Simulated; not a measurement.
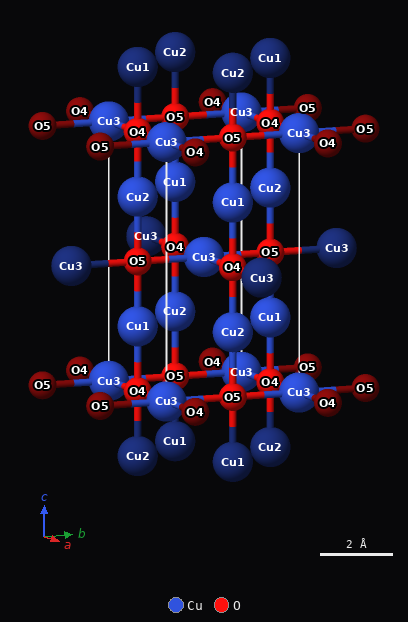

Fig. 1: The structure as given in the input (ball-and-stick view of the cell 2 times as large as that of the calculation, set on its symmetry axes, seen slightly off an axis; neighbours outside the cell are drawn fainter; atoms are numbered from 1 in the order of the input).

Run report: Cu3O2, geometry relaxation

Cu3O2 (5 atoms in the cell), computed with DFT, PBE, dispersion d3bj, paw_fr, spin-orbit coupling.

The structure derives from a Materials Project entry. The run did not end well. Figures and captions count atoms from 1; the log counts them from 0 in places.

The input:
```yaml
crystal:
  lattice:
    - [-2.022982, 2.022982, 3.673617]
    - [2.022982, -2.022982, 3.673617]
    - [2.022982, 2.022982, -3.673617]
  atoms:
    - { symbol: Cu, position: [0.25, 0.75, 0.5] }
    - { symbol: Cu, position: [0.75, 0.25, 0.5] }
    - { symbol: Cu, position: [0.0, 0.0, 0.0] }
    - { symbol: O, position: [0.0, 0.5, 0.5] }
    - { symbol: O, position: [0.5, 0.0, 0.5] }
basis:
  ecutwfc: 420
kpoints:
  mp_grid: { grid: [14, 14, 14] }
hamiltonian:
  xc: pbe
  dispersion: d3bj
  pseudopotentials: { kind: paw_fr }
scf:
  occupations: { method: gaussian, width: 0.1 }
output:
  forces: true
  eigenvalues: true
  stress: true
relax:
  adjacent_minimum: "off"
  f_tol: 0.01
  max_steps: 80
  cell: { stress_tol: 0.05 }
magnetization:
  noncollinear: true
  spin_orbit: true
```

Hardware: 1 thread of Intel Xeon (Granite Rapids), 192 GiB of memory available, shared host.

Run as:
```bash
dft run input.yaml --threads 1 --pin off --max-ram 2560MiB --backend cpu --events-out ev --progress --plain --runs-dir out
```

Log:
```
Engine: dft, x86_64-unknown-linux-gnu
Pseudopotentials: kind: paw_fr
Pseudopotential: Cu, paw_fr, valence charge 19, recommended cutoff 420 eV (normal), Cu.paw#standard-fr
Pseudopotential: O, paw_fr, valence charge 6, recommended cutoff 420 eV (normal), O.paw#standard-fr
Functional definition: PBE
  parameter kappa = 0.804
  parameter beta = 0.06672455060314922
  exchange = pbe_x(kappa = kappa, mu = beta*pi^2/3)
  correlation = pbe_c(beta = beta)
non-collinear run that drives no moment, with spin-orbit: no starting moment large enough to seed its density (crystal.atoms[].spin), no starting occupations that ask for one, no magnetisation constraint and no magnetic field, so the semilocal B_xc is pinned to zero
Crystal: 5 atoms, lattice volume = 60.136 Å³
Basis set: ecut = 420 eV, 1209 PW (Γ), exchange–correlation on 64×64×64 points (8 copies of the dense FFT grid, shifted against one another)
Bands: 84, of which v1, the nominal top of the filled ones, is band 69 counted from 1 (68 counted from 0)
Symmetry: 16 space group operations + 16 with time reversal
Magnetic group: BNS 139.532 (UNI 1192), of the structure as read, at distance tolerance 3.9e-5 Å
k-points: 244 of 2744
Projection manifold: j_resolved (fully-relativistic pseudo-atomic orbitals)
Non-local potential: Cu, projectors of the file, l = 0: 3, l = 1: 4, l = 2: 6, l = 3: 2
Non-local potential: O, projectors of the file, l = 0: 2, l = 1: 4, l = 2: 2
PAW form: soft (Blöchl's): semilocal exchange-correlation on the pseudo side does not see the compensation charge
PAW one-centre angular grid: Cu, 590 points (default); XC on 64 Gauss nodes
PAW one-centre angular grid: O, 110 points (default); XC on 64 Gauss nodes
Initial density: superposition of atomic densities (chi_scale 0.1, normalization cell, long waves kept (reshape's long-wave potential 0.03 eV rms))
Initial wavefunctions: pseudopotential atomic-orbital guess
Functional: x = pbe(κ = 0.804, μ = 0.2195149727645171), c = pbe(β = 0.06672455060314922)
SCF iter   1: F=—  HF=-21009.538808 eV  |F-HF|=—  |Δ(HF+E_count)|=         —  Δρ=7.44e-2  dr2=1.73e0  dr2_m=0.00e0 (ungated)  ethr=3.10e-3  |M|=0.00e0 ∫|m|=0.00e0 μB  |m|>n=0.0e0 m-floor=0.0e0 τ_xc=0.0e0  β_m=0.30  ⟨swp⟩=6.7  Hψ=49550  notcnv=0  defer=490
preconditioner: auto → Kerker (q_TF=auto, 2.792 Å⁻¹)  [metal: Δε(μ)=0.007 eV  Ē_g=10.759 eV  σ=0.100 eV  W_gap=0.04  n_scr=22 (ndim 8)  ℏωp=32.1 eV  f_vac=0.074  D(μ)=1.39/eV (n_scr^D=10)]
spin=Noncollinear: Kerker preconditioning applied to the charge; magnetization (m_x, m_y, m_z) channels mix plain (no charge-response kernel on spin).
SCF iter   2: F=—  HF=-21009.501099 eV  |F-HF|=—  |Δ(HF+E_count)|=   3.77e-2  Δρ=4.76e-2  dr2=5.37e-1  dr2_m=0.00e0 (ungated)  ethr=2.51e-3  |M|=0.00e0 ∫|m|=0.00e0 μB  |m|>n=0.0e0 m-floor=0.0e0 τ_xc=0.0e0  β_m=0.43  ⟨swp⟩=2.0  Hψ=12769  notcnv=0  defer=2086
SCF iter   3: F=—  HF=-21009.585958 eV  |F-HF|=—  |Δ(HF+E_count)|=   8.49e-2  Δρ=3.90e-2  dr2=6.47e-1  dr2_m=0.00e0 (ungated)  ethr=7.78e-4  |M|=0.00e0 ∫|m|=0.00e0 μB  |m|>n=0.0e0 m-floor=0.0e0 τ_xc=0.0e0  β_m=0.49  ⟨swp⟩=2.0  Hψ=14661  notcnv=0  defer=2086
SCF iter   4: F=—  HF=-21009.557816 eV  |F-HF|=—  |Δ(HF+E_count)|=   2.81e-2  Δρ=1.32e-2  dr2=6.91e-2  dr2_m=0.00e0 (ungated)  ethr=7.78e-4  |M|=0.00e0 ∫|m|=0.00e0 μB  |m|>n=0.0e0 m-floor=0.0e0 τ_xc=0.0e0  β_m=0.56  ⟨swp⟩=2.0  Hψ=13120  notcnv=0  defer=2096
SCF iter   5: F=—  HF=-21009.546794 eV  |F-HF|=—  |Δ(HF+E_count)|=   1.10e-2  Δρ=8.24e-3  dr2=2.04e-2  dr2_m=0.00e0 (ungated)  ethr=1.00e-4  |M|=0.00e0 ∫|m|=0.00e0 μB  |m|>n=0.0e0 m-floor=0.0e0 τ_xc=0.0e0  β_m=0.55  ⟨swp⟩=2.0  Hψ=13607  notcnv=0  defer=2096
SCF iter   6: F=—  HF=-21009.547102 eV  |F-HF|=—  |Δ(HF+E_count)|=   3.08e-4  Δρ=3.81e-3  dr2=7.05e-3  dr2_m=0.00e0 (ungated)  ethr=2.96e-5  |M|=0.00e0 ∫|m|=0.00e0 μB  |m|>n=0.0e0 m-floor=0.0e0 τ_xc=0.0e0  β_m=0.63  ⟨swp⟩=2.0  Hψ=14492  notcnv=0  defer=2096
SCF iter   7: F=—  HF=-21009.548131 eV  |F-HF|=—  |Δ(HF+E_count)|=   1.03e-3  Δρ=1.63e-3  dr2=1.47e-3  dr2_m=0.00e0 (ungated)  ethr=1.02e-5  |M|=0.00e0 ∫|m|=0.00e0 μB  |m|>n=0.0e0 m-floor=0.0e0 τ_xc=0.0e0  β_m=0.81  ⟨swp⟩=2.0  Hψ=13141  notcnv=0  defer=2096
SCF iter   8: F=—  HF=-21009.548096 eV  |F-HF|=—  |Δ(HF+E_count)|=   3.44e-5  Δρ=8.05e-4  dr2=4.71e-4  dr2_m=0.00e0 (ungated)  ethr=2.14e-6  |M|=0.00e0 ∫|m|=0.00e0 μB  |m|>n=0.0e0 m-floor=0.0e0 τ_xc=0.0e0  β_m=0.91  ⟨swp⟩=2.6  Hψ=15029  notcnv=0  defer=2096
SCF iter   9: F=—  HF=-21009.548088 eV  |F-HF|=—  |Δ(HF+E_count)|=   7.94e-6  Δρ=2.66e-4  dr2=4.45e-5  dr2_m=0.00e0 (ungated)  ethr=6.83e-7  |M|=0.00e0 ∫|m|=0.00e0 μB  |m|>n=0.0e0 m-floor=0.0e0 τ_xc=0.0e0  β_m=0.94  ⟨swp⟩=1.4  Hψ=9930  notcnv=0  defer=2096
SCF iter  10: F=—  HF=-21009.547994 eV  |F-HF|=—  |Δ(HF+E_count)|=   9.42e-5  Δρ=3.05e-4  dr2=4.63e-5  dr2_m=0.00e0 (ungated)  ethr=6.46e-8  |M|=0.00e0 ∫|m|=0.00e0 μB  |m|>n=0.0e0 m-floor=0.0e0 τ_xc=0.0e0  β_m=0.94  ⟨swp⟩=2.0  Hψ=15880  notcnv=0  defer=2096
SCF iter  11: F=—  HF=-21009.547991 eV  |F-HF|=—  |Δ(HF+E_count)|=   3.53e-6  Δρ=4.54e-5  dr2=1.98e-6  dr2_m=0.00e0 (ungated)  ethr=6.46e-8  |M|=0.00e0 ∫|m|=0.00e0 μB  |m|>n=0.0e0 m-floor=0.0e0 τ_xc=0.0e0  β_m=0.97  ⟨swp⟩=1.3  Hψ=9402  notcnv=0  defer=2096
SCF iter  12: F=—  HF=-21009.547991 eV  |F-HF|=—  |Δ(HF+E_count)|=   4.64e-7  Δρ=3.83e-5  dr2=6.42e-7  dr2_m=0.00e0 (ungated)  ethr=2.87e-9  |M|=0.00e0 ∫|m|=0.00e0 μB  |m|>n=0.0e0 m-floor=0.0e0 τ_xc=0.0e0  β_m=0.99  ⟨swp⟩=2.0  Hψ=14646  notcnv=0  defer=2096
SCF iter  13: F=—  HF=-21009.547991 eV  |F-HF|=—  |Δ(HF+E_count)|=   1.28e-7  Δρ=2.54e-5  dr2=3.27e-7  dr2_m=0.00e0 (ungated)  ethr=9.30e-10  |M|=0.00e0 ∫|m|=0.00e0 μB  |m|>n=0.0e0 m-floor=0.0e0 τ_xc=0.0e0  β_m=0.81  ⟨swp⟩=2.0  Hψ=14311  notcnv=0  defer=2096
SCF iter  14: F=—  HF=-21009.547991 eV  |F-HF|=—  |Δ(HF+E_count)|=   3.46e-8  Δρ=1.68e-5  dr2=1.24e-7  dr2_m=0.00e0 (ungated)  ethr=4.73e-10  |M|=0.00e0 ∫|m|=0.00e0 μB  |m|>n=0.0e0 m-floor=0.0e0 τ_xc=0.0e0  β_m=0.73  ⟨swp⟩=2.0  Hψ=14021  notcnv=0  defer=2096
SCF iter  15: F=-21009.547991 eV  HF=-21009.547991 eV  |F-HF|=4.00e-10  |Δ(HF+E_count)|=   6.37e-9  Δρ=5.20e-6  dr2=1.20e-8  dr2_m=0.00e0 (ungated)  ethr=1.45e-10  |M|=0.00e0 ∫|m|=0.00e0 μB  |m|>n=0.0e0 m-floor=0.0e0 τ_xc=0.0e0  ⟨swp⟩=9.0  Hψ=39424  notcnv=0
SCF 1 converged in 15 iterations: F = -21009.547991 eV  dr2 = 1.20e-8
  greatest PAW one-centre occupation: 1.000 electrons in one spin orbital (limit 2), on the Cu atom at site 2 (counted from 0), in its partial waves of l = 0
relax step   1: F+E_penalty+E_count = -21009.54799126 eV  Δ(F+E_penalty+E_count) = +0.000e0 eV  max|allowed force component| = 6.592e-18 eV/Å  Δτ_max = 0.0000 Å  P = -3.403 GPa  Ω = 60.136 Å³  (15 SCF iters, dr2 threshold 1.00e-7 eV, accepted)
Crystal: 5 atoms, lattice volume = 59.304 Å³
Basis set: ecut = 420 eV, 1161 PW (Γ), exchange–correlation on 64×64×64 points (8 copies of the dense FFT grid, shifted against one another)
Projection manifold: j_resolved (fully-relativistic pseudo-atomic orbitals)
Initial density: handed on by an earlier stage of this run
Initial wavefunctions: those handed on with the density
iter 1 solved again at ethr=8.33e-6 eV; its pass at ethr=3.10e-3 eV (dr2=5.75e-3 eV) is discarded
SCF iter   1: F=—  HF=-21009.565013 eV  |F-HF|=—  |Δ(HF+E_count)|=         —  Δρ=3.71e-3  dr2=5.69e-3  dr2_m=0.00e0 (ungated)  ethr=8.33e-6  |M|=0.00e0 ∫|m|=0.00e0 μB  |m|>n=0.0e0 m-floor=0.0e0 τ_xc=0.0e0  β_m=0.30  ⟨swp⟩=1.3  Hψ=40419  notcnv=0
preconditioner: auto → Kerker (q_TF=auto, 2.798 Å⁻¹)  [metal: Δε(μ)=0.007 eV  Ē_g=10.960 eV  σ=0.100 eV  W_gap=0.04  n_scr=22 (ndim 8)  ℏωp=32.3 eV  f_vac=0.084  D(μ)=2.14/eV (n_scr^D=14)]
spin=Noncollinear: Kerker preconditioning applied to the charge; magnetization (m_x, m_y, m_z) channels mix plain (no charge-response kernel on spin).
SCF iter   2: F=—  HF=-21009.564302 eV  |F-HF|=—  |Δ(HF+E_count)|=   7.11e-4  Δρ=1.04e-3  dr2=3.95e-4  dr2_m=0.00e0 (ungated)  ethr=8.25e-6  |M|=0.00e0 ∫|m|=0.00e0 μB  |m|>n=0.0e0 m-floor=0.0e0 τ_xc=0.0e0  β_m=0.29  ⟨swp⟩=2.0  Hψ=13292  notcnv=0
SCF iter   3: F=—  HF=-21009.564087 eV  |F-HF|=—  |Δ(HF+E_count)|=   2.15e-4  Δρ=8.55e-4  dr2=4.76e-4  dr2_m=0.00e0 (ungated)  ethr=5.73e-7  |M|=0.00e0 ∫|m|=0.00e0 μB  |m|>n=0.0e0 m-floor=0.0e0 τ_xc=0.0e0  β_m=0.32  ⟨swp⟩=2.0  Hψ=17155  notcnv=0
SCF iter   4: F=—  HF=-21009.564013 eV  |F-HF|=—  |Δ(HF+E_count)|=   7.36e-5  Δρ=4.22e-4  dr2=1.12e-4  dr2_m=0.00e0 (ungated)  ethr=5.73e-7  |M|=0.00e0 ∫|m|=0.00e0 μB  |m|>n=0.0e0 m-floor=0.0e0 τ_xc=0.0e0  β_m=0.35  ⟨swp⟩=1.0  Hψ=10249  notcnv=0
SCF iter   5: F=—  HF=-21009.563990 eV  |F-HF|=—  |Δ(HF+E_count)|=   2.38e-5  Δρ=2.25e-4  dr2=3.26e-5  dr2_m=0.00e0 (ungated)  ethr=1.62e-7  |M|=0.00e0 ∫|m|=0.00e0 μB  |m|>n=0.0e0 m-floor=0.0e0 τ_xc=0.0e0  β_m=0.68  ⟨swp⟩=2.0  Hψ=13692  notcnv=0
SCF iter   6: F=—  HF=-21009.564001 eV  |F-HF|=—  |Δ(HF+E_count)|=   1.09e-5  Δρ=1.39e-4  dr2=1.33e-5  dr2_m=0.00e0 (ungated)  ethr=4.72e-8  |M|=0.00e0 ∫|m|=0.00e0 μB  |m|>n=0.0e0 m-floor=0.0e0 τ_xc=0.0e0  β_m=0.70  ⟨swp⟩=2.0  Hψ=14450  notcnv=0
SCF iter   7: F=—  HF=-21009.563999 eV  |F-HF|=—  |Δ(HF+E_count)|=   1.69e-6  Δρ=5.21e-5  dr2=1.85e-6  dr2_m=0.00e0 (ungated)  ethr=1.92e-8  |M|=0.00e0 ∫|m|=0.00e0 μB  |m|>n=0.0e0 m-floor=0.0e0 τ_xc=0.0e0  β_m=0.85  ⟨swp⟩=2.1  Hψ=14065  notcnv=0
SCF iter   8: F=-21009.563999 eV  HF=-21009.563999 eV  |F-HF|=6.26e-10  |Δ(HF+E_count)|=   5.59e-7  Δρ=1.56e-5  dr2=2.04e-7  dr2_m=0.00e0 (ungated)  ethr=7.25e-10  |M|=0.00e0 ∫|m|=0.00e0 μB  |m|>n=0.0e0 m-floor=0.0e0 τ_xc=0.0e0  ⟨swp⟩=5.0  Hψ=38420  notcnv=0
SCF 2 converged in 8 iterations: F = -21009.563999 eV  dr2 = 2.04e-7
relax step   2: F+E_penalty+E_count = -21009.56399945 eV  Δ(F+E_penalty+E_count) = -1.601e-2 eV  max|allowed force component| = 6.939e-19 eV/Å  Δτ_max = 0.0000 Å  P = -1.830 GPa  Ω = 59.304 Å³  energy of the carried Pulay correction = +2.603e-3 eV  (8 SCF iters, dr2 threshold 5.00e-7 eV, accepted)
Crystal: 5 atoms, lattice volume = 58.236 Å³
Basis set: ecut = 420 eV, 1129 PW (Γ), exchange–correlation on 64×64×64 points (8 copies of the dense FFT grid, shifted against one another)
Projection manifold: j_resolved (fully-relativistic pseudo-atomic orbitals)
iter 1 solved again at ethr=1.80e-5 eV; its pass at ethr=3.10e-3 eV (dr2=1.24e-2 eV) is discarded
SCF iter   1: F=—  HF=-21009.575242 eV  |F-HF|=—  |Δ(HF+E_count)|=         —  Δρ=5.41e-3  dr2=1.24e-2  dr2_m=0.00e0 (ungated)  ethr=1.80e-5  |M|=0.00e0 ∫|m|=0.00e0 μB  |m|>n=0.0e0 m-floor=0.0e0 τ_xc=0.0e0  β_m=0.30  ⟨swp⟩=1.2  Hψ=39640  notcnv=0
preconditioner: auto → Kerker (q_TF=auto, 2.807 Å⁻¹)  [metal: Δε(μ)=0.005 eV  Ē_g=11.078 eV  σ=0.100 eV  W_gap=0.03  n_scr=14 (ndim 8)  ℏωp=32.6 eV  f_vac=0.082  D(μ)=2.06/eV (n_scr^D=14)]
spin=Noncollinear: Kerker preconditioning applied to the charge; magnetization (m_x, m_y, m_z) channels mix plain (no charge-response kernel on spin).
SCF iter   2: F=—  HF=-21009.573923 eV  |F-HF|=—  |Δ(HF+E_count)|=   1.32e-3  Δρ=1.80e-3  dr2=1.06e-3  dr2_m=0.00e0 (ungated)  ethr=1.80e-5  |M|=0.00e0 ∫|m|=0.00e0 μB  |m|>n=0.0e0 m-floor=0.0e0 τ_xc=0.0e0  β_m=0.28  ⟨swp⟩=2.0  Hψ=13539  notcnv=0
SCF iter   3: F=—  HF=-21009.573628 eV  |F-HF|=—  |Δ(HF+E_count)|=   2.95e-4  Δρ=1.24e-3  dr2=1.03e-3  dr2_m=0.00e0 (ungated)  ethr=1.54e-6  |M|=0.00e0 ∫|m|=0.00e0 μB  |m|>n=0.0e0 m-floor=0.0e0 τ_xc=0.0e0  β_m=0.31  ⟨swp⟩=2.0  Hψ=17157  notcnv=0
SCF iter   4: F=—  HF=-21009.573499 eV  |F-HF|=—  |Δ(HF+E_count)|=   1.29e-4  Δρ=8.47e-4  dr2=4.45e-4  dr2_m=0.00e0 (ungated)  ethr=1.50e-6  |M|=0.00e0 ∫|m|=0.00e0 μB  |m|>n=0.0e0 m-floor=0.0e0 τ_xc=0.0e0  β_m=0.34  ⟨swp⟩=1.0  Hψ=10248  notcnv=0
SCF iter   5: F=—  HF=-21009.573319 eV  |F-HF|=—  |Δ(HF+E_count)|=   1.80e-4  Δρ=2.81e-4  dr2=6.73e-5  dr2_m=0.00e0 (ungated)  ethr=6.45e-7  |M|=0.00e0 ∫|m|=0.00e0 μB  |m|>n=0.0e0 m-floor=0.0e0 τ_xc=0.0e0  β_m=0.67  ⟨swp⟩=1.2  Hψ=10414  notcnv=0
SCF iter   6: F=—  HF=-21009.573336 eV  |F-HF|=—  |Δ(HF+E_count)|=   1.64e-5  Δρ=1.94e-4  dr2=2.54e-5  dr2_m=0.00e0 (ungated)  ethr=9.75e-8  |M|=0.00e0 ∫|m|=0.00e0 μB  |m|>n=0.0e0 m-floor=0.0e0 τ_xc=0.0e0  β_m=0.64  ⟨swp⟩=2.0  Hψ=14870  notcnv=0
```

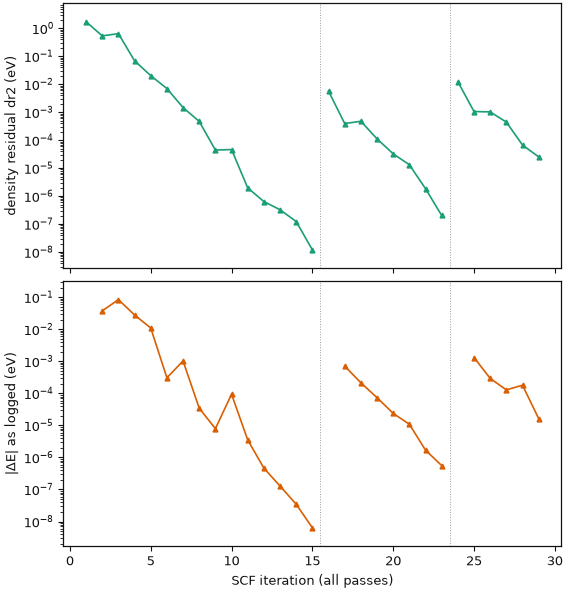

Fig. 2: Convergence of the self-consistent field: density residual dr2 and size of the energy change against the SCF iteration. Dotted lines part the SCF passes that the log prints in full.

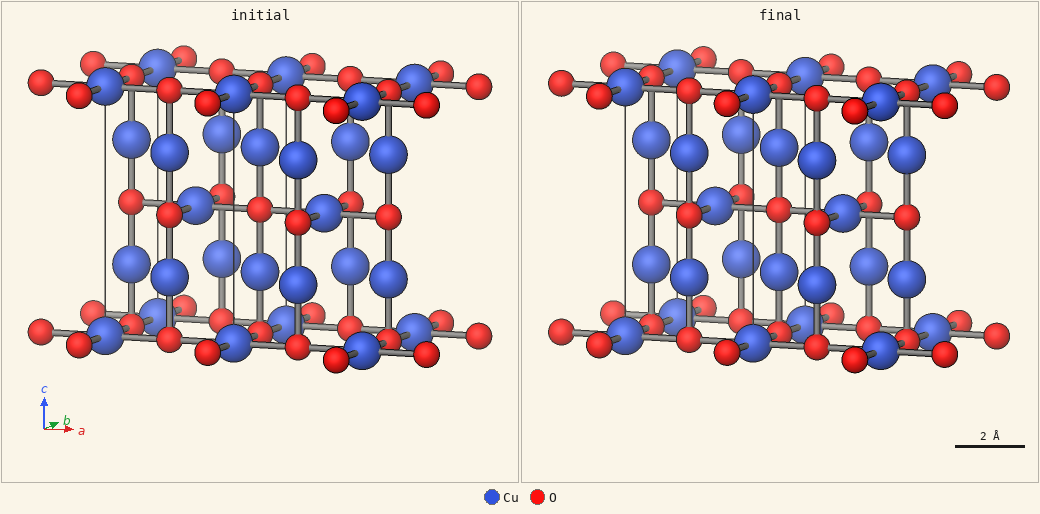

Fig. 3: Before (left) and after (right) the relaxation, at one scale (ball-and-stick view of the cell 2 times as large as that of the calculation, set on its symmetry axes, repeated 2 × 1 × 1, with bonded neighbours outside it, seen slightly off an axis). The run was cut off at its time limit before the relaxation converged, so the last structure is only a point on the way. The energy falls by 3.2 meV per atom in 1 geometry step. All forces vanish by symmetry, so only the cell relaxes. Pressure: −3.40 GPa at the start and −1.83 GPa at the end. No atom moves by more than 0.005 Å relative to the cell. The volume changes by −1.4 %, with a = b 4.046 → 4.023 Å (−0.6 %), c 7.347 → 7.330 Å (−0.2 %). Distances before and after: Cu3–O4 2.023 → 2.011 Å, Cu1–O4 1.837 → 1.833 Å. The space group stays I4/mmm (No. 139). (Atoms are counted from 1 in the order of the input.)

Trajectory as extended XYZ (Å, eV, eV/Å), 2 frames, from step=1 to step=2:
```
5
Lattice="-2.0230 2.0230 3.6736 2.0230 -2.0230 3.6736 2.0230 2.0230 -3.6736" Properties=species:S:1:pos:R:3:forces:R:3 step=1 energy=-21009.54799 pressure_GPa=-3.40
Cu    2.0230    0.0000    1.8368    0.0000   0.0000   0.0000
Cu    0.0000    2.0230    1.8368    0.0000   0.0000   0.0000
Cu    0.0000    0.0000    0.0000    0.0000   0.0000   0.0000
O     2.0230    0.0000    0.0000    0.0000   0.0000   0.0000
O     0.0000    2.0230    0.0000    0.0000   0.0000   0.0000
5
Lattice="-2.0113 2.0113 3.6650 2.0113 -2.0113 3.6650 2.0113 2.0113 -3.6650" Properties=species:S:1:pos:R:3:forces:R:3 step=2 energy=-21009.56400 pressure_GPa=-1.83
Cu    2.0113    0.0000    1.8325    0.0000   0.0000   0.0000
Cu    0.0000    2.0113    1.8325    0.0000   0.0000   0.0000
Cu    0.0000    0.0000    0.0000    0.0000   0.0000   0.0000
O     2.0113    0.0000    0.0000    0.0000   0.0000   0.0000
O     0.0000    2.0113    0.0000    0.0000   0.0000   0.0000
```

Outcome:

```tsv
quantity	value
outcome	stopped at the time limit
space group (tolerance 0.01 Å)	I4/mmm (139)
final cell	a = 4.639 Å, b = 4.639 Å, c = 4.639 Å, α = 128.62°, β = 128.62°, γ = 75.63°
wall time	6.8 min
peak memory	1.8 GiB
```

Diagnosis:

Settings noted for this run: hamiltonian.dispersion set to d3bj; hamiltonian.pseudopotentials set to {"kind": "paw_fr"}; magnetization set to {"noncollinear": true, "spin_orbit": true}. The run was cut off by its time limit, so the output is incomplete.
